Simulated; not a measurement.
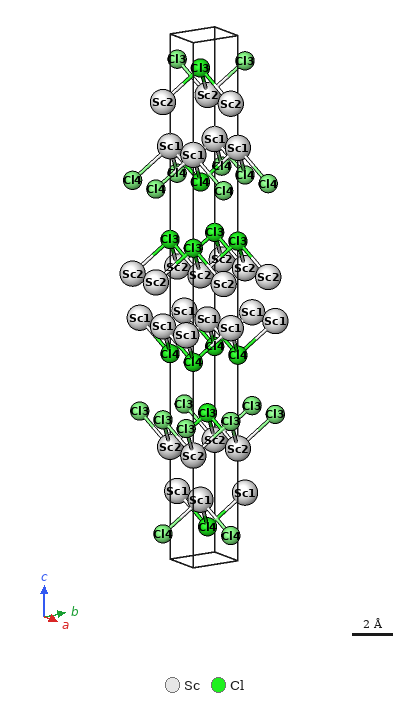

Fig. 1: The structure (ball-and-stick view of the cell 3 times as large as that of the calculation, set on its symmetry axes, seen slightly off an axis; neighbours outside the cell are drawn fainter; atoms are numbered from 1 in the order of the input). An atom can appear more than once, as a periodic image.

## What a change does: single-point calculation on ScCl

System: ScCl (R-3m, 4 atoms in the cell).
Method of run A: Kohn-Sham DFT of a periodic cell, HSE06 form with a typed share of exact exchange, built-in PAW, no spin polarisation.

The structure derives from an entry of the Crystallography Open Database. Text and figures count atoms from 1; the logs count them from 0 in places.

### Input file, run A
```yaml
crystal:
  lattice:
    - [1.7365, 1.0025687424, 8.9033333333]
    - [-1.7365, 1.0025687424, 8.9033333333]
    - [0.0, -2.0051374849, 8.9033333333]
  atoms:
    - { symbol: Sc, position: [0.7863, 0.7863, 0.7863] }
    - { symbol: Sc, position: [0.2137, 0.2137, 0.2137] }
    - { symbol: Cl, position: [0.6086, 0.6086, 0.6086] }
    - { symbol: Cl, position: [0.3914, 0.3914, 0.3914] }
hamiltonian:
  xc: { exchange: pbe, correlation: pbe, exx: { coeff: 0.25, omega: 0.6 } }
  pseudopotentials: { kind: paw }
kpoints:
  mp_grid: { grid: [5, 5, 5] }
scf:
  occupations: { method: fermi_dirac, width: 0.05 }
output:
  forces: true
  stress: true
  eigenvalues: true
```

Launched with:
```bash
dft run input.yaml --threads 2 --pin off --max-ram 5632MiB --backend cpu --events-out ev --progress --plain --runs-dir out
```

Hardware: 2 threads of Intel Xeon (Granite Rapids), 12 GiB of memory available, shared host.

### Output, shortened to warnings, some set-up lines, iterations and results (run A)
```
Warning: output.stress: scf.convergence.dr2_threshold = 1e-7 eV (the SCF's general default) is looser than the 4e-10 eV advised for a printed stress (1e-10 eV for each atom of the cell: 4). What an SCF threshold leaves in a stress goes as its square root, and in the free energy as the threshold itself, and one threshold admits the most on a small cell: of the crystals measured, under no hybrid …
Warning: output.stress: scf.exx.energy_threshold = 1e-6 eV is looser than the 4e-8 eV advised for a stress under a hybrid functional (1e-8 eV for each atom of the cell: 4). Every SCF of the exchange loop can meet its threshold on dr2 while the loop round them stops early: no threshold on dr2 bounds what that leaves in the stress. Set scf.exx.energy_threshold to 4e-8 eV or tighter. The threshold …
Basis set: ecut = 420 eV, 1805 PW (Γ), FFT grids on a1−a3, a2−a3, a3, exchange–correlation on 48×48×128 points (8 copies of the dense FFT grid, shifted against one another)
Symmetry: 12 space group operations
k-points: 19 of 125
Initial density: superposition of atomic densities (neutral atoms: chi_scale 0, normalization atom), corrected by the library's trained network
[...]
SCF iter   1: F=—  HF=-6436.230474 eV  |F-HF|=—  |Δ(HF+E_count)|=         —  Δρ=1.83e-3  dr2=2.83e-3  ethr=1.77e-3  ⟨swp⟩=5.1  Hψ=1699  notcnv=0
SCF iter   2: F=—  HF=-6436.232571 eV  |F-HF|=—  |Δ(HF+E_count)|=   2.10e-3  Δρ=1.07e-3  dr2=9.63e-4  ethr=7.87e-6  ⟨swp⟩=4.1  Hψ=1264  notcnv=0
SCF iter   3: F=—  HF=-6436.233112 eV  |F-HF|=—  |Δ(HF+E_count)|=   5.41e-4  Δρ=2.28e-4  dr2=5.09e-5  ethr=1.42e-7  ⟨swp⟩=3.3  Hψ=1803  notcnv=0
SCF iter   4: F=—  HF=-6436.233123 eV  |F-HF|=—  |Δ(HF+E_count)|=   1.15e-5  Δρ=9.59e-5  dr2=1.29e-5  ethr=1.41e-7  ⟨swp⟩=2.1  Hψ=774  notcnv=0
SCF iter   5: F=—  HF=-6436.233125 eV  |F-HF|=—  |Δ(HF+E_count)|=   1.49e-6  Δρ=3.18e-5  dr2=1.77e-6  ethr=3.57e-8  ⟨swp⟩=3.6  Hψ=952  notcnv=0
[... 18 lines ...]
SCF iter   4: F=—  HF=-6437.938554 eV  |F-HF|=—  |Δ(HF+E_count)|=   1.21e-8  Δρ=2.76e-6  dr2=1.89e-8  ethr=1.38e-10  ⟨swp⟩=3.9  Hψ=880  notcnv=0
SCF iter   5: F=—  HF=-6437.938554 eV  |F-HF|=—  |Δ(HF+E_count)|=   7.38e-8  Δρ=1.67e-6  dr2=2.70e-9  ethr=2.78e-11  ⟨swp⟩=5.6  Hψ=1326  notcnv=0  defer=5
SCF iter   6: F=—  HF=-6437.938554 eV  |F-HF|=—  |Δ(HF+E_count)|=  6.08e-10  Δρ=5.52e-7  dr2=1.05e-9  ethr=6.22e-12  ⟨swp⟩=3.1  Hψ=822  notcnv=0
SCF iter   7: F=-6437.938554 eV  HF=-6437.938554 eV  |F-HF|=9.00e-11  |Δ(HF+E_count)|=   6.43e-9  Δρ=5.37e-7  dr2=2.00e-10  ethr=1.00e-12  ⟨swp⟩=5.4  Hψ=1155  notcnv=0
SCF 3 converged in 7 iterations: F = -6437.938554 eV  dr2 = 2.00e-10
  Residual-converged pass: ⟨swp⟩=3.1  Hψ=877  notcnv=0  max |occ|·‖R‖ = 2.6e-7 eV (tolerance 2.7e-7 eV)  dr2=2.01e-10  dr2_onsite=2.83e-11  max |Δocc| = 9.9e-13
hybrid outer 2: dexx = +1.501e-6 eV, tail = 7.14e-9 eV, Δε = 9.42e-4 eV (about 1.58e-5 eV left of the loop's levels), ΔF = 1.09e-2 eV/Å (tail 8.22e-4)
hybrid SCF converged: 2 outer / 15 inner (+10 warm-up), last move |dexx| = 1.50e-6 eV, tail = 7.14e-9 eV
Stability not checked: this state was not tested for a lower state beside it, because the functional holds exact exchange (a hybrid, or Hartree-Fock), whose exchange loop this test does not read (fock_operator; see scf.lower_state_search)
Free energy (F): -6437.938554 eV
Frozen-core exchange: fock
Harris-Foulkes:  -6437.938554 eV  (|F-HF|=9.00e-11)
Internal energy: -6437.868628 eV  (E = F + TS)
E sigma→0 (E₀):  -6437.903591 eV
Entropy (-TS):   -0.069926 eV (-17.481 meV/atom)
Fermi energy:    7.571217 eV
--- Per-component energies (eV) ---
  E_band       = -445.294353
  E_kinetic    = 844.110385
  E_local      = -2553.060325  (includes V_loc(G=0)·N_el)
  E_nonlocal   = 216.945551
  E_hartree    = 907.324811
  E_xc         = -362.624940
  E_vxc        = -423.462442  (∫ρ·V_xc dr)
  E_exx        = -73.543066  (= α·E_x^exact, valence–valence)
  E_paw        = -3217.091490  (= ΣΔE_a)
  E_vpaw       = -197.391610  (= ΣTr[D̂ρ^β])
  E_aug_tail   = 0.000201  (compensation charges beyond the density's cutoff)
  E_ewald      = -2199.392391
  E_core_change = -0.537364  (= ΣΔE_core)
  E_smearing   = -0.069926  (= −TS)
  E_closure    = 0.000000  (closes the sum)
  Σ components = -6437.938554   (vs F -6437.938554, Δ=9.09e-13)
--- Forces (eV/Å), atoms counted from 1 ---
  atom   1  Sc    -0.00000000     0.00000000    -0.36751566
  atom   2  Sc     0.00000000    -0.00000000     0.36751566
  atom   3  Cl     0.00000000     0.00000000    -0.28142010
  atom   4  Cl     0.00000000    -0.00000000     0.28142010
  max |Σ_I F_I| component: 5.55e-17 eV/Å
--- Stress (GPa, compression-positive) ---
        0.980515       0.000000       0.000000
        0.000000       0.980515       0.000000
        0.000000       0.000000       0.372329
  P = ⅓ Tr σ = 0.7778 GPa (7.778 kbar)
```

Run B used a changed input.

### The two runs side by side

| quantity | run A | run B |
| --- | --- | --- |
| outcome | converged | converged |
| free energy per atom (eV) | −1609.4846 | −1609.5033 |
| energy per atom, smearing taken to zero (eV) | −1609.4759 | −1609.4952 |
| gap on the mesh (eV) | 0.00 | 0.00 |
| pressure (GPa) | 0.78 | 0.74 |
| largest force (eV/Å) | 0.368 | 0.395 |
| SCF iterations | 25 | 31 |
| irreducible k-points | 19 | 19 |
| plane waves at Γ | 1805 | 1805 |
| wall time (shared host) | 35 s | 38 s |

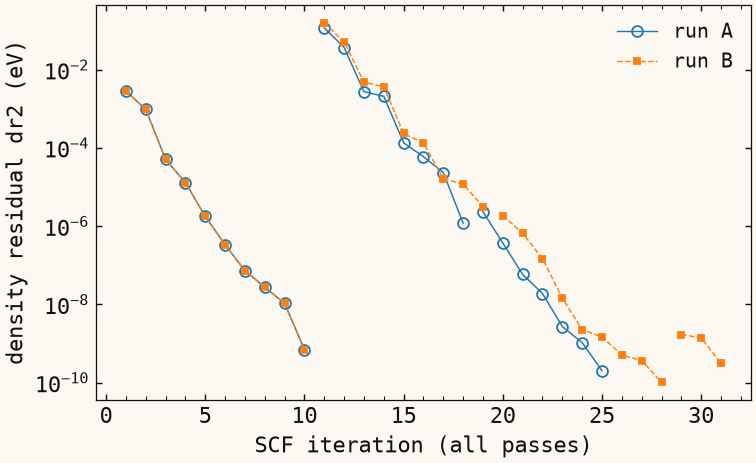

Fig. 2: Convergence of the two runs: density residual dr2 against the SCF iteration. A break in a curve parts two SCF passes. Run A takes 25 iterations in all, and run B takes 31.

What was changed in the input?

The change (lines with − go, lines with + come):
```diff
-  xc: { exchange: pbe, correlation: pbe, exx: { coeff: 0.25, omega: 0.6 } }
+  xc: { exchange: pbe, correlation: pbe, exx: { coeff: 0.25, omega: 0.4 } }
```

The total energies belong to different methods, so their difference says nothing on which is more stable or more accurate. The largest force goes from 0.368 to 0.395 eV/Å. The SCF takes 31 iterations against 25.

### Output, shortened to warnings, some set-up lines, iterations and results (run B)
```
Warning: output.stress: scf.convergence.dr2_threshold = 1e-7 eV (the SCF's general default) is looser than the 4e-10 eV advised for a printed stress (1e-10 eV for each atom of the cell: 4). What an SCF threshold leaves in a stress goes as its square root, and in the free energy as the threshold itself, and one threshold admits the most on a small cell: of the crystals measured, under no hybrid …
Warning: output.stress: scf.exx.energy_threshold = 1e-6 eV is looser than the 4e-8 eV advised for a stress under a hybrid functional (1e-8 eV for each atom of the cell: 4). Every SCF of the exchange loop can meet its threshold on dr2 while the loop round them stops early: no threshold on dr2 bounds what that leaves in the stress. Set scf.exx.energy_threshold to 4e-8 eV or tighter. The threshold …
Basis set: ecut = 420 eV, 1805 PW (Γ), FFT grids on a1−a3, a2−a3, a3, exchange–correlation on 48×48×128 points (8 copies of the dense FFT grid, shifted against one another)
Symmetry: 12 space group operations
k-points: 19 of 125
Initial density: superposition of atomic densities (neutral atoms: chi_scale 0, normalization atom), corrected by the library's trained network
[...]
SCF iter   1: F=—  HF=-6436.230500 eV  |F-HF|=—  |Δ(HF+E_count)|=         —  Δρ=1.83e-3  dr2=2.85e-3  ethr=1.77e-3  ⟨swp⟩=5.1  Hψ=1699  notcnv=0
SCF iter   2: F=—  HF=-6436.232595 eV  |F-HF|=—  |Δ(HF+E_count)|=   2.09e-3  Δρ=1.07e-3  dr2=9.66e-4  ethr=7.91e-6  ⟨swp⟩=4.1  Hψ=1264  notcnv=0
SCF iter   3: F=—  HF=-6436.233136 eV  |F-HF|=—  |Δ(HF+E_count)|=   5.40e-4  Δρ=2.28e-4  dr2=5.09e-5  ethr=1.42e-7  ⟨swp⟩=3.3  Hψ=1803  notcnv=0
SCF iter   4: F=—  HF=-6436.233147 eV  |F-HF|=—  |Δ(HF+E_count)|=   1.16e-5  Δρ=9.58e-5  dr2=1.28e-5  ethr=1.41e-7  ⟨swp⟩=2.1  Hψ=774  notcnv=0
SCF iter   5: F=—  HF=-6436.233149 eV  |F-HF|=—  |Δ(HF+E_count)|=   1.49e-6  Δρ=3.18e-5  dr2=1.77e-6  ethr=3.57e-8  ⟨swp⟩=3.6  Hψ=950  notcnv=0
[... 25 lines ...]
SCF 3 converged in 9 iterations: F = -6438.013293 eV  dr2 = 1.02e-10
SCF iter   1: F=—  HF=-6438.013293 eV  |F-HF|=—  |Δ(HF+E_count)|=         —  Δρ=1.69e-6  dr2=1.69e-9  ethr=1.69e-10  ⟨swp⟩=9.2  Hψ=1428  notcnv=0
SCF iter   2: F=—  HF=-6438.013293 eV  |F-HF|=—  |Δ(HF+E_count)|=  3.31e-10  Δρ=1.22e-6  dr2=1.38e-9  ethr=4.24e-12  ⟨swp⟩=5.6  Hψ=1120  notcnv=0  defer=15
SCF iter   3: F=-6438.013293 eV  HF=-6438.013293 eV  |F-HF|=2.36e-10  |Δ(HF+E_count)|=   1.01e-9  Δρ=3.39e-7  dr2=3.10e-10  ethr=3.79e-12  ⟨swp⟩=5.1  Hψ=1005  notcnv=0  …
SCF 4 converged in 3 iterations: F = -6438.013293 eV  dr2 = 3.10e-10
  Residual-converged pass: ⟨swp⟩=3.1  Hψ=1020  notcnv=0  max |occ|·‖R‖ = 2.4e-7 eV (tolerance 2.7e-7 eV)  dr2=3.18e-10  dr2_onsite=2.73e-12  max |Δocc| = 5.5e-12
hybrid outer 3: dexx = +2.871e-9 eV, tail = 6.33e-10 eV, Δε = 5.84e-5 eV (about 1.36e-5 eV left of the loop's levels), ΔF = 1.96e-4 eV/Å (tail 3.09e-4)
hybrid SCF converged: 3 outer / 21 inner (+10 warm-up), last move |dexx| = 2.87e-9 eV, tail = 6.33e-10 eV
Stability not checked: this state was not tested for a lower state beside it, because the functional holds exact exchange (a hybrid, or Hartree-Fock), whose exchange loop this test does not read (fock_operator; see scf.lower_state_search)
Free energy (F): -6438.013293 eV
Frozen-core exchange: fock
Harris-Foulkes:  -6438.013293 eV  (|F-HF|=2.36e-10)
Internal energy: -6437.947946 eV  (E = F + TS)
E sigma→0 (E₀):  -6437.980620 eV
Entropy (-TS):   -0.065347 eV (-16.337 meV/atom)
Fermi energy:    7.593519 eV
--- Per-component energies (eV) ---
  E_band       = -457.192687
  E_kinetic    = 843.913188
  E_local      = -2550.733870  (includes V_loc(G=0)·N_el)
  E_nonlocal   = 216.170795
  E_hartree    = 905.793665
  E_xc         = -352.365321
  E_vxc        = -413.023261  (∫ρ·V_xc dr)
  E_exx        = -84.861719  (= α·E_x^exact, valence–valence)
  E_paw        = -3215.929958  (= ΣΔE_a)
  E_vpaw       = -195.383662  (= ΣTr[D̂ρ^β])
  E_aug_tail   = 0.000201  (compensation charges beyond the density's cutoff)
  E_ewald      = -2199.392391
  E_core_change = -0.542535  (= ΣΔE_core)
  E_smearing   = -0.065347  (= −TS)
  E_closure    = -0.000000  (closes the sum)
  Σ components = -6438.013293   (vs F -6438.013293, Δ=0.00e0)
--- Forces (eV/Å), atoms counted from 1 ---
  atom   1  Sc    -0.00000000     0.00000000    -0.39519621
  atom   2  Sc     0.00000000    -0.00000000     0.39519621
  atom   3  Cl     0.00000000     0.00000000    -0.32569027
  atom   4  Cl     0.00000000    -0.00000000     0.32569027
  max |Σ_I F_I| component: 5.55e-17 eV/Å
--- Stress (GPa, compression-positive) ---
        1.103272       0.000000       0.000000
        0.000000       1.103272       0.000000
        0.000000       0.000000       0.011781
  P = ⅓ Tr σ = 0.7394 GPa (7.394 kbar)
```

For both runs: Warnings: the exchange loop's threshold is looser than advised for the stress; the SCF threshold is looser than advised for the printed stress.
